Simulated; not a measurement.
SnAu: several calculations on one system

### Relaxation

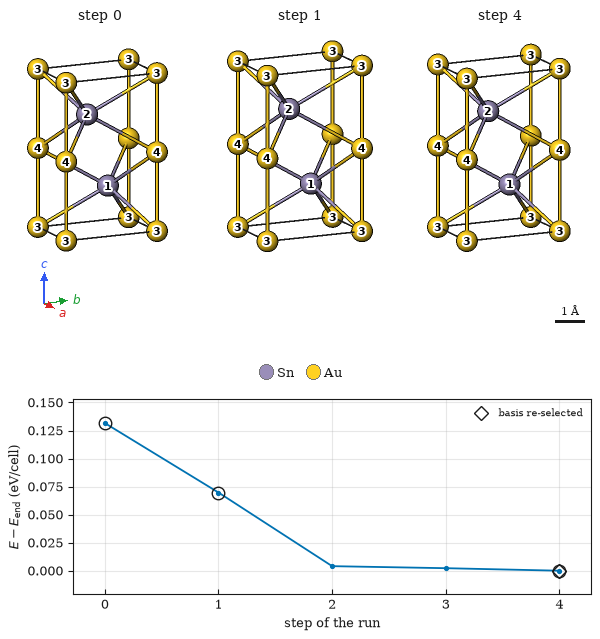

Frames of a relaxation of a crystal of SnAu (set up in P6_3/mmc), marked on the history of the run. The picture is a ball-and-stick view of the cell of the calculation, seen slightly off an axis.

Level of theory: DFT PBE, scalar-relativistic, plane waves, PAW.

Input
```yaml
crystal:
  lattice:
    - [4.3139984447, 0.0, 0.0]
    - [-2.1569992223, 3.736032245, 0.0]
    - [0.0, 0.0, 5.512]
  atoms:
    - { symbol: Sn, position: [0.3333333333, 0.6666666667, 0.25] }
    - { symbol: Sn, position: [0.6666666667, 0.3333333333, 0.75] }
    - { symbol: Au, position: [0.0, 0.0, 0.0] }
    - { symbol: Au, position: [0.0, 0.0, 0.5] }
basis:
  ecutwfc: 420
kpoints:
  mp_grid: { grid: [12, 12, 8] }
hamiltonian:
  xc: pbe
scf:
  occupations: { method: gaussian, width: 0.1 }
output:
  forces: true
  stress: true
  eigenvalues: true
relax:
  adjacent_minimum: "off"
  f_tol: 0.005
  max_steps: 80
  cell: { stress_tol: 0.05 }
```

Command:
```bash
dft run input.yaml --threads 4 --pin off --max-ram 10240MiB --backend cpu --events-out ev --progress --plain --runs-dir out
```

> Describe the path.

The atoms keep their places relative to the cell (all moves are under 0.005 Å). The drawn cell changes as follows: a = b 4.314 → 4.414 Å (+2.3 %), c 5.512 → 5.670 Å (+2.9 %); the volume changes by +7.7 %. Among the contacts that change: Au3–Au4 2.756 → 2.835 Å, Sn1–Au3 2.846 → 2.916 Å. The space group stays P6_3/mmc (No. 194). Over 3 accepted moves (4 points after the start) the energy falls by 0.132 eV per cell of the calculation. All forces vanish by symmetry, so only the cell relaxes. The pressure goes from 6.63 to −0.03 GPa. At 1 point the geometry stayed and the basis and grid were re-selected for the new cell (energy shift of 2.2 meV per cell of the calculation at most each time). Cost: 24 s on 4 threads of Intel(R) Xeon(R) Platinum 8488C (Sapphire Rapids), on a shared host, peak memory 0.66 GiB. Energy changes below include the shifts from bases selected anew. From step 0 to 1: volume +13.9 %, energy −61.9 meV per cell of the calculation. From step 1 to 4: volume −5.4 %, energy −69.7 meV per cell of the calculation.

| step | E − E(0), meV/atom | pressure, GPa | volume, Å³/atom | note |
| --- | --- | --- | --- | --- |
| 0 | 0.00 | 6.63 | 22.210 |  |
| 1 | -15.48 | -3.59 | 25.289 |  |
| 2 | -31.89 | -0.61 | 24.113 |  |
| 3 | -32.34 | -0.02 | 23.919 |  |
| 4 | -32.90 | -0.03 | 23.919 | same geometry, new basis |

### Relaxation

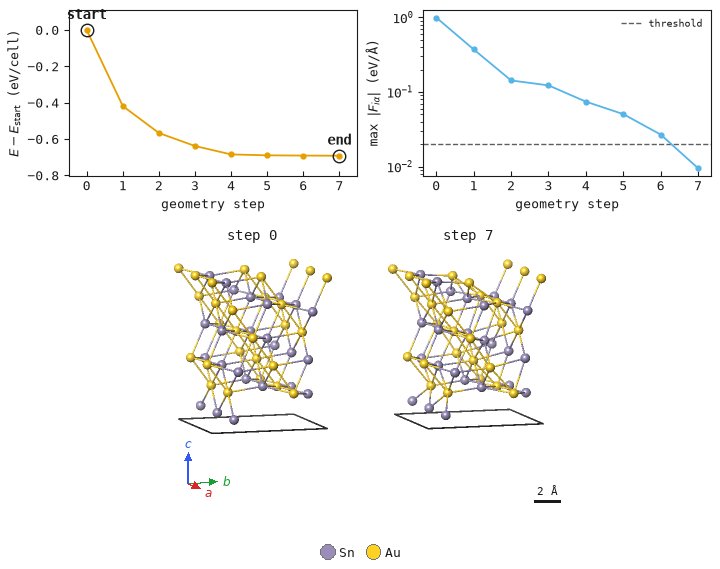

First and last geometry of a relaxation of a slab of composition SnAu (cut from the P6_3/mmc phase), with the history of the run. Style: ball-and-stick. Shown: the 2 × 1 repeat of the cell, outlined in the plane, without the vacuum (origin shifted), slightly off an axis.

Case: (1 0 2) slab, atoms relaxed. The slab is the (1 0 2) face of SnAu.

Level of theory: DFT PBE, scalar-relativistic, plane waves, PAW. Settings: plane-wave cutoff 420 eV; k-point mesh 8 × 4 × 1; occupations gaussian; smearing width 0.1 eV; no spin polarisation; dipole correction; atoms relaxed in a fixed cell; force threshold 0.02 eV/Å; at most 60 steps.

**Read the history and describe the run.**

It converged. The energy falls by 0.691 eV per cell of the calculation in 7 geometry steps. Largest force component: 1 eV/Å at the start, 0.0095 eV/Å at the end. The largest move relative to the layer's centre is that of an Au atom, 0.81 Å at 55° to the normal (−c side). Largest moves by element: Au 0.81 Å, Sn 0.52 Å. The cell doesn't change. Among the contacts that change: Au–Sn 2.916 → 2.665 Å, Au–Sn 2.916 → 3.164 Å, Au–Au 2.835 → 3.079 Å, Au–Sn 2.916 → 2.733 Å. Bond angles that change, for instance: Au–Au–Sn 119.1° → 148.4°, Sn–Au–Sn 81.6° → 103.5°, Au–Sn–Au 98.4° → 82.8°.

### A change

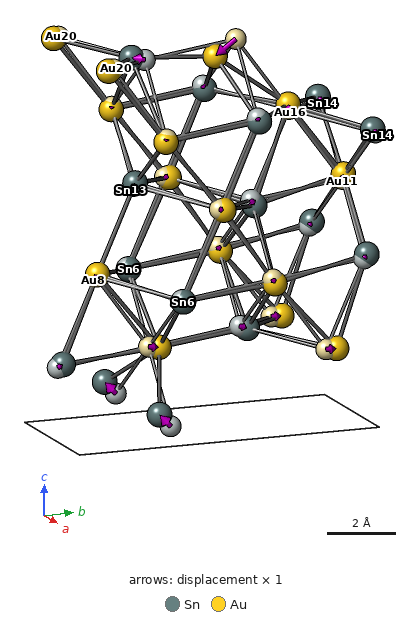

A (1 0 2) slab of SnAu as cut from the relaxed bulk, drawn pale, and a changed version of it, drawn solid. The purple arrows show how the atoms are displaced, at true length. The picture is a ball-and-stick view of the cell of the calculation, outlined in the plane, without the vacuum, seen slightly off an axis.

These are results of an electronic-structure code, DFT PBE, scalar-relativistic, plane waves, PAW, not measurements. (plane-wave cutoff 420 eV; occupations gaussian; smearing width 0.1 eV; no spin polarisation) The k-mesh is chosen for each cell (8×4×15, 8×4×1).

What was done to the structure, and with what result?

The atoms of the slab are relaxed at the bulk's in-plane cell. The surface energy (mean of the two faces) falls from 0.85 to 0.72 J/m². The top spacing, between the Au2 and Sn planes, goes from 0.38 to 0.02 Å (−94.8 %), the bottom one (Sn to Sn) from 1.52 to 1.23 Å (−19.3 %). The top plane rumples by 0.42 Å. The cell doesn't change. The largest move relative to the layer's centre is that of an Au atom, 0.81 Å at 55° to the normal (−c side). Largest moves by element: Au 0.81 Å, Sn 0.52 Å. Among the bonded contacts that change: Au–Sn 2.916 → 2.665 to 3.164 Å, Au–Au 2.835 → 2.856 to 3.079 Å.
